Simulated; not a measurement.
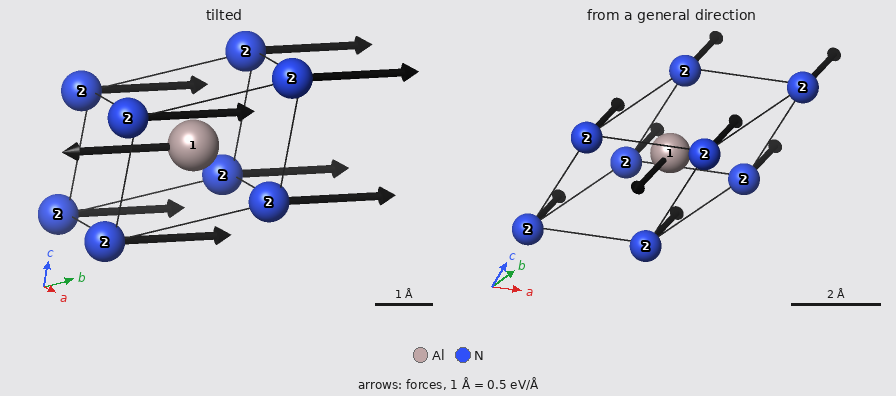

The crystal in a spheres-only representation, seen slightly off an axis and from a general direction. Thin lines show the simulation cell, with boundary atoms drawn in all their periodic places. The arrows are the computed forces on the atoms.

System: AlN. Setup: DFT PBEsol, scalar-relativistic, plane waves, PAW; a basis cut at 420 eV, the zone sampled with 10×10×10 points, Gaussian smearing of 0.02 eV, no spin polarisation.

### Judging by the arrows, is the geometry relaxed?

No. The atoms still feel forces of up to about 1 eV/Å, far above a usual threshold of 0.01 to 0.03 eV/Å.

### Where is the maximum force, and how large is it?

Al1 and N2, about 1 eV/Å.

The structure comes from a structure listed in the Materials Project. The cell was then strained or its atoms displaced on purpose. The program was used for an electronic-structure calculation on it.

Run time: the PBEsol single point behind this (2 atoms in its input) took 3.8 s (wall time) on one thread (processor not recorded). Command: `dft run input.yaml --threads 1 --pin off --max-ram 1331MiB --backend cpu --events-out ev --progress --plain --runs-dir out`. The program was a development build.
